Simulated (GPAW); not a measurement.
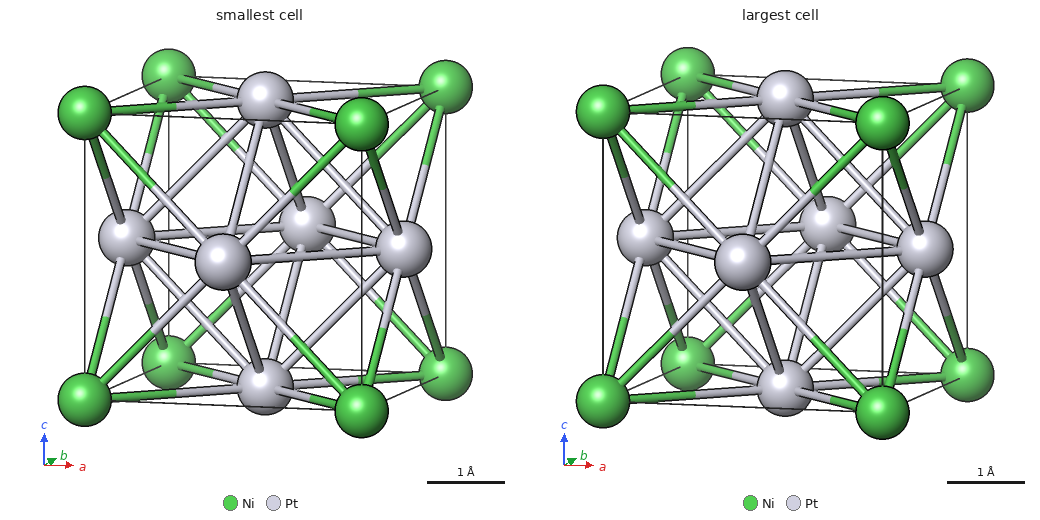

NiPt3, Cu₃Au (L1₂) type, space group Pm-3m (No. 221), relaxed (cell and atoms, zero pressure) with five choices of dispersion term on top of PBEsol; the smallest and the largest of the relaxed conventional cells are drawn to one scale (sticks follow a distance rule). The start was a structure listed in the Materials Project. It needn't be the stable form of this composition.

Alike in all runs: GPAW 26.7.0; functional PBEsol; potentials PAW data sets generated in the run's folder for this functional; cutoff 600 eV; k mesh 5 × 5 × 5 on the run's cell of 4 atoms; occupations fermi-dirac, width 0.05 eV; collinear spin, ferromagnetic start; no spin-orbit coupling. All runs are metallic.

```tsv
level	volume (Å³/atom)	a (Å)	moment (μB/atom)
none	14.04	3.830	0.38
D3(BJ)	13.65	3.794	0.31
D4	?	?	?
D3(BJ)-ATM	13.78	3.805	0.33
D3	13.68	3.796	0.31
```

Fill in the row of D4.

Volume 13.84 Å³/atom; a 3.811 Å; moment 0.34 μB/atom. That is between D3(BJ)-ATM and none in volume.

Order the levels by the relaxed volume, smallest first.

D3(BJ) (13.65 Å³/atom), D3 (13.68 Å³/atom), D3(BJ)-ATM (13.78 Å³/atom), D4 (13.84 Å³/atom), none (14.04 Å³/atom). Rows within a few tenths of a per cent can't be told apart.

Caveat: each step starts from the last one's moments, so a moment once lost doesn't come back; later steps reuse the first step's grids; pairwise dispersion terms can overbind metals strongly; spin-orbit coupling is left out, which matters for Pt, if less for volumes and forces than for levels.

Cost: 5 timed runs behind this (inputs of 4 atoms) took 3.3 to 4.3 min of wall time each (median 4.3 min), on one thread of Arm Neoverse V2. Among them: PBEsol cell relaxation, 3.3 min; PBEsol+D3(BJ) cell relaxation, 4.3 min; PBEsol+D4 cell relaxation, 4.3 min; PBEsol+D3 cell relaxation, 4.3 min. Each time covers all that its run computed. The hosts were shared, so the times are rough.
